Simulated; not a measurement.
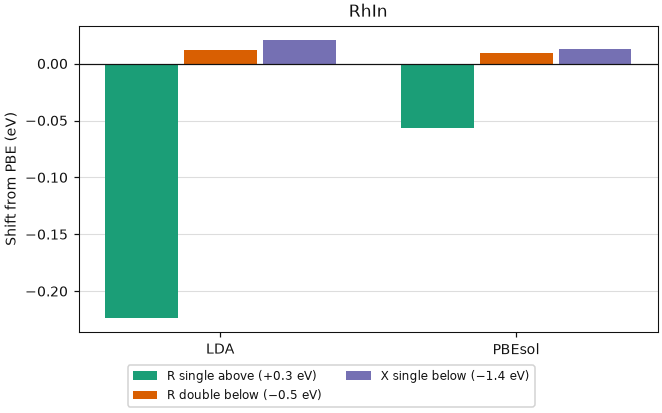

Levels near the Fermi level of CsCl-type RhIn, space group Pm-3m (No. 221), 2 atoms in the cell (cubic a = 3.196 Å), a metal, by three methods on one cell, as shifts from PBE. Each level is counted from the Fermi level of its run and named by k point, degeneracy (spin aside) and side; the legend gives its PBE energy. The cell is at 6 GPa in PBE.

### Which method departs most from PBE, and how?

LDA: it moves R single above by −0.22 eV, R double below by +0.01 eV and X single below by +0.02 eV. At these levels the other method stays within 0.06 eV of PBE.

| method | R single above (eV) | R double below (eV) | X single below (eV) |
| --- | --- | --- | --- |
| LDA | 0.06 | −0.47 | −1.34 |
| PBE | 0.29 | −0.48 | −1.37 |
| PBEsol | 0.23 | −0.47 | −1.35 |

Settings. LDA: all-electron LAPW, 8×8×8 k mesh, Fermi-Dirac smearing of 0.05 eV. PBE: all-electron LAPW, 8×8×8 k mesh, Fermi-Dirac smearing of 0.05 eV. PBEsol: all-electron LAPW, 8×8×8 k mesh, Fermi-Dirac smearing of 0.05 eV. No run carries moments or holds spin-orbit coupling.

Spin-orbit coupling is left out, which matters for In. The Fermi levels are those of this mesh and smearing.

Wall times with 2 atoms in the input: LDA single point, 10 s; PBEsol single point, 11 s; PBE band structure, 22 s. They ran on one thread of Intel Xeon at 2.7 GHz. Each time covers all that its run computed. The hosts were shared, so the times are rough. The program was a development build.
